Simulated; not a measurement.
# Run report: Al₂Cu, single-point calculation

Al₂Cu (I4/mmm, 3 atoms in the cell), computed with DFT LDA, scalar-relativistic, plane waves, PAW, PAW set soft_1, no spin polarisation.

The structure derives from a Materials Project entry.

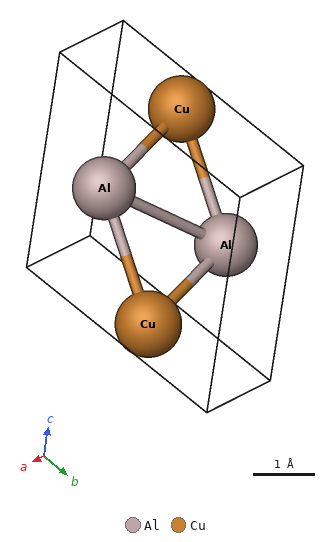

Fig. 1: The structure (ball-and-stick view of the cell of the calculation, seen slightly off an axis). An atom can appear more than once, as a periodic image.

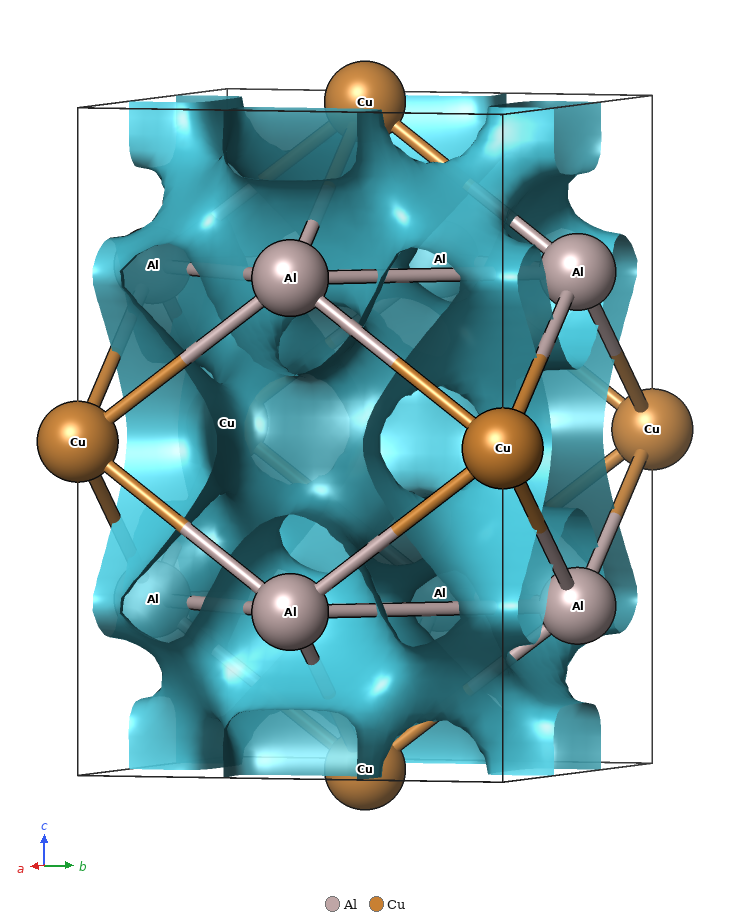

Fig. 2: Isosurface of the electron localisation function at 0.45 (cyan), seen at an oblique angle. Only the valence region is drawn (cores and ρ < 0.01 e/Å³ removed). Sticks mark near contacts. The outline is the cell set on symmetry axes. Profiles from the grid: Al–Cu (2.38 Å): the ELF peaks at about 0.70 between the atoms. Al–Al (2.70 Å): the ELF peaks at about 0.65 between the atoms. In a PAW calculation such maps are meaningful between the atoms, not at the nuclei.

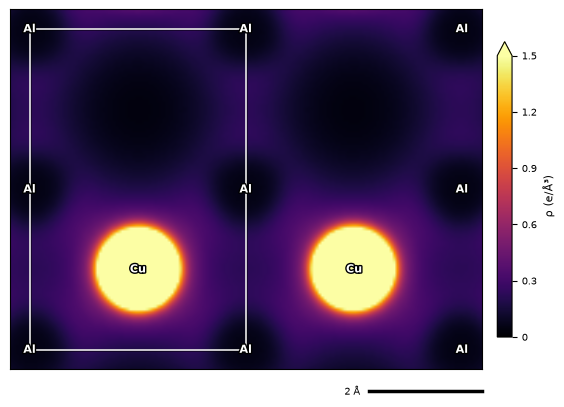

Fig. 3: Valence pseudo-density on the (100) plane of the conventional cell. Al–Cu (2.38 Å): ρ is about 0.38 e/Å³ halfway. Away from the nuclei the density in this plane falls to 0.04 e/Å³ at its lowest.

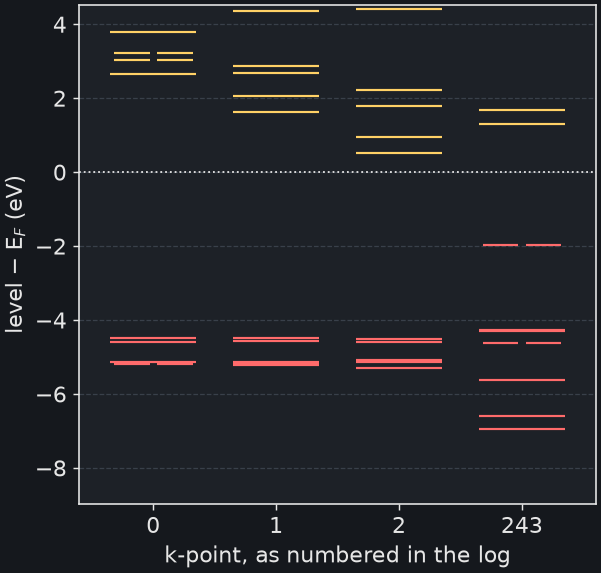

Fig. 4: Kohn–Sham levels near the Fermi level (dotted) at the few k-points that the log prints; levels within 0.02 eV of each other stand side by side. The system is metallic on the full mesh.

The input and output of the run follow.

Input
```yaml
crystal:
  lattice:
    - [-1.9111328529, 1.9111328529, 2.8351068677]
    - [1.9111328529, -1.9111328529, 2.8351068677]
    - [1.9111328529, 1.9111328529, -2.8351068677]
  atoms:
    - { symbol: Al, position: [0.75, 0.25, 0.5] }
    - { symbol: Al, position: [0.25, 0.75, 0.5] }
    - { symbol: Cu, position: [0.5, 0.5, 0.0] }
basis:
  ecutwfc: 520.0
kpoints:
  mp_grid: { grid: [14, 14, 14] }
hamiltonian:
  xc: lda
  pseudopotentials: { kind: paw, paw: { folder: soft_1 } }
scf:
  occupations: { method: gaussian, width: 0.15 }
output:
  forces: true
  stress: true
  eigenvalues: true
  write_density: true
  write_potential: true
  elf: true
  volumetric_format: npy
```

Launched with:
```bash
dft run input.yaml --threads 2 --pin off --max-ram 4096MiB --backend cpu --events-out ev --progress --plain --runs-dir out
```

Log
```
Warning: [file] the record states the generating functional pbe (its physics header spells it `PBE`), which answers neither for hamiltonian.xc's functional nor for the lda family's — results may be inconsistent (PPs are generated against a specific XC)
Warning: [file] the record states the generating functional pbe (its physics header spells it `PBE`), which answers neither for hamiltonian.xc's functional nor for the lda family's — results may be inconsistent (PPs are generated against a specific XC)
Engine: dft, aarch64-unknown-linux-gnu
Pseudopotentials: kind: paw
Pseudopotential: Al, paw, valence charge 3, recommended cutoff 420 eV (normal), [file]
Pseudopotential: Cu, paw, valence charge 19, recommended cutoff 420 eV (normal), [file]
Functional definition: SPW92
  exchange = slater_x
  correlation = pw_c
Crystal: 3 atoms, lattice volume = 41.420 Å³
Basis set: ecut = 520 eV, 1131 PW (Γ)
Bands: 17, of which v1, the nominal top of the filled ones, is band 13 counted from 1 (12 counted from 0)
Symmetry: 16 space group operations
Space group: I4/mmm (ITA 139), of the structure as read, at distance tolerance 3.5e-5 Å
k-points: 244 of 2744
Non-local potential: Al, projectors of the file, l = 0: 2, l = 1: 2, l = 2: 1
Non-local potential: Cu, projectors of the file, l = 0: 3, l = 1: 2, l = 2: 3, l = 3: 1
PAW form: soft (Blöchl's): semilocal exchange-correlation on the pseudo side does not see the compensation charge
PAW frozen core: Al, regenerated for the run's functional, and the local potential with it (the file was generated under x = pbe(κ = 0.804, μ = 0.2195149727645171), c = pbe(β = 0.06672455060314922))
PAW frozen core: Cu, regenerated for the run's functional, and the local potential with it (the file was generated under x = pbe(κ = 0.804, μ = 0.2195149727645171), c = pbe(β = 0.06672455060314922))
PAW one-centre angular grid: Al, 110 points (default); XC on 64 Gauss nodes
PAW one-centre angular grid: Cu, 590 points (default); XC on 64 Gauss nodes
Initial density: superposition of atomic densities (chi_scale 0.1, normalization cell, long waves kept (reshape's long-wave potential 0.00 eV rms))
Initial wavefunctions: pseudopotential atomic-orbital guess
Functional: x = slater, c = lda
SCF iter   1: F=—  HF=-7585.984069 eV  |F-HF|=—  |Δ(HF+E_count)|=         —  Δρ=3.64e-1  dr2=3.61e1  ethr=3.10e-3  ⟨swp⟩=5.2  Hψ=20580  notcnv=0
preconditioner: auto → Kerker (q_TF=auto, 2.508 Å⁻¹)  [metal: Δε(μ)=0.007 eV  Ē_g=7.992 eV  σ=0.150 eV  W_gap=0.03  n_scr=14 (ndim 8)  ℏωp=23.8 eV  f_vac=0.000  D(μ)=1.18/eV (n_scr^D=10)]
SCF iter   2: F=—  HF=-7582.692815 eV  |F-HF|=—  |Δ(HF+E_count)|=    3.29e0  Δρ=1.18e-1  dr2=4.53e0  ethr=3.10e-3  ⟨swp⟩=2.8  Hψ=10452  notcnv=0  defer=54
SCF iter   3: F=—  HF=-7582.093152 eV  |F-HF|=—  |Δ(HF+E_count)|=   6.00e-1  Δρ=5.45e-2  dr2=1.10e0  ethr=3.10e-3  ⟨swp⟩=2.0  Hψ=7038  notcnv=0  defer=61
SCF iter   4: F=—  HF=-7581.947580 eV  |F-HF|=—  |Δ(HF+E_count)|=   1.46e-1  Δρ=1.28e-2  dr2=9.53e-2  ethr=3.10e-3  ⟨swp⟩=2.5  Hψ=6362  notcnv=0  defer=59
SCF iter   5: F=—  HF=-7581.937893 eV  |F-HF|=—  |Δ(HF+E_count)|=   9.69e-3  Δρ=1.46e-3  dr2=5.37e-4  ethr=3.81e-4  ⟨swp⟩=2.2  Hψ=8145  notcnv=0  defer=60
SCF iter   6: F=—  HF=-7581.938477 eV  |F-HF|=—  |Δ(HF+E_count)|=   5.84e-4  Δρ=5.63e-4  dr2=9.06e-5  ethr=2.15e-6  ⟨swp⟩=2.0  Hψ=7195  notcnv=0  defer=60
SCF iter   7: F=—  HF=-7581.938427 eV  |F-HF|=—  |Δ(HF+E_count)|=   5.00e-5  Δρ=1.39e-4  dr2=4.62e-6  ethr=3.63e-7  ⟨swp⟩=2.1  Hψ=6978  notcnv=0  defer=60
SCF iter   8: F=—  HF=-7581.938426 eV  |F-HF|=—  |Δ(HF+E_count)|=   1.00e-6  Δρ=1.46e-5  dr2=1.11e-7  ethr=1.85e-8  ⟨swp⟩=1.0  Hψ=4135  notcnv=0  defer=60
SCF iter   9: F=-7581.938426 eV  HF=-7581.938426 eV  |F-HF|=1.06e-8  |Δ(HF+E_count)|=  7.79e-10  Δρ=5.77e-6  dr2=1.63e-8  ethr=4.00e-10  ⟨swp⟩=9.0  Hψ=26532  notcnv=0
SCF 1 converged in 9 iterations: F = -7581.938426 eV  dr2 = 1.63e-8
  greatest PAW one-centre occupation: 1.000 electrons in one spin orbital (limit 2), on the Cu atom at site 2 (counted from 0), in its partial waves of l = 0
SCF converged after 9 iterations
Free energy (F): -7581.938426 eV
Harris-Foulkes:  -7581.938426 eV  (|F-HF|=1.06e-8)
Internal energy: -7581.928733 eV  (E = F + TS)
E sigma→0 (E₀):  -7581.933580 eV
Entropy (-TS):   -0.009693 eV (-3.231 meV/atom)
Fermi energy:    10.715846 eV
--- Per-component energies (eV) ---
  E_band       = -465.767268
  E_kinetic    = 318.155684
  E_local      = -6171.379767  (includes V_loc(G=0)·N_el)
  E_nonlocal   = 904.979575
  E_hartree    = 2688.641754
  E_xc         = -148.508105
  E_vxc        = -154.471004  (∫ρ·V_xc dr)
  E_paw        = -2630.684829  (= ΣΔE_a)
  E_vpaw       = -740.345748  (= ΣTr[D̂ρ^β])
  E_aug_tail   = 0.000314  (compensation charges beyond the density's cutoff)
  E_ewald      = -2543.694453
  E_core_change = 0.561094  (= ΣΔE_core)
  E_smearing   = -0.009693  (= −TS)
  E_closure    = -0.000000  (closes the sum)
  Σ components = -7581.938426   (vs F -7581.938426, Δ=0.00e0)
--- Forces (eV/Å), atoms counted from 1 ---
  atom   1  Al     0.00000000     0.00000000     0.00000000
  atom   2  Al    -0.00000000    -0.00000000     0.00000000
  atom   3  Cu    -0.00000000    -0.00000000    -0.00000000
  max |Σ_I F_I| component: 3.79e-29 eV/Å
--- Stress (GPa, compression-positive) ---
       15.246749       0.000000       0.000000
        0.000000      15.246749      -0.000000
        0.000000       0.000000       9.229088
  P = ⅓ Tr σ = 13.2409 GPa (132.409 kbar)
--- Band table (eV; the first three rows and the last of 244) ---
  k-point 0: bands = ["-102.7677", "-60.5811", "-60.5527", "-60.5527", "-0.3957", "5.5306", "5.5306", "5.5793", "6.1403", "6.2384", "13.3730", "13.7619", "13.7619", "13.9454", "13.9454", "14.5078", "16.3429"]
  k-point 1: bands = ["-102.7677", "-60.5811", "-60.5527", "-60.5527", "-0.2921", "5.5005", "5.5448", "5.5967", "6.1439", "6.2265", "12.3586", "12.7842", "13.4028", "13.5847", "15.0846", "15.6343", "16.8790"]
  k-point 2: bands = ["-102.7677", "-60.5811", "-60.5527", "-60.5527", "0.0175", "5.4158", "5.5887", "5.6496", "6.1237", "6.2199", "11.2473", "11.6590", "12.4976", "12.9489", "15.1256", "16.4941", "17.1940"]
  k-point 243: bands = ["-102.7677", "-60.5813", "-60.5527", "-60.5527", "3.7649", "4.1335", "5.0921", "6.1043", "6.1043", "6.4155", "6.4400", "8.7498", "8.7498", "12.0303", "12.3990", "20.0581", "22.8521"]
```

Key numbers

- outcome: converged
- space group (tolerance 0.01 Å): I4/mmm (139)
- electrons treated: 25
- free energy: −7581.9384 eV
- Fermi energy: 10.716 eV
- gap on the k-point mesh: none (metallic)
- pressure: 13.24 GPa
- largest force (length of the vector): under 0.001 eV/Å
- hardware: 2 threads of Arm Neoverse N1, 98 GiB of memory available, shared host
- wall time: 15 s (CPU time 30 s)
- peak memory: 0.46 GiB

Notes

Warnings of the run: the PAW datasets were made with another functional. The cell is under a pressure of 13.2 GPa at this level, so it is not at its volume of zero pressure.
